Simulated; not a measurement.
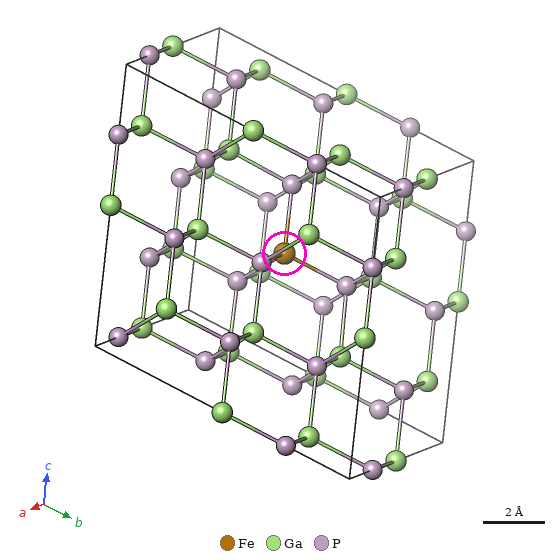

Ball-and-stick representation of a periodic structure, projected slightly off an axis. The supercell is outlined; an atom on or near a face, edge or corner is repeated at each equivalent position. The host is GaP, in a cell of 32 sites, and the cell is neutral. A ring marks the defect's site.

Q: What imperfection does the supercell contain?

A: Iron on a gallium site (a substitutional impurity). It is bonded to four P in a tetrahedral arrangement at about 2.3 Å.

Setup: unnamed code, DFT PBE, scalar-relativistic, plane waves, PAW; wavefunction cutoff 420 eV, the zone sampled with 2×2×2 points, Gaussian smearing of 0.01 eV, collinear spins.

Q: Does a spin moment come with the defect?

A: Yes, a net moment of 5.0 μB per cell in this solution.

The atoms were relaxed in the host's cell with DFT PBE, scalar-relativistic, plane waves, PAW.

Run time: the PBE relaxation behind this (32 atoms in its input) took 2.3 min of wall time on 4 threads of Intel Xeon Platinum 8259CL (Skylake/Cascade Lake), with a peak memory of 2.5 GiB. The machine was shared with other jobs. The program was a development build.
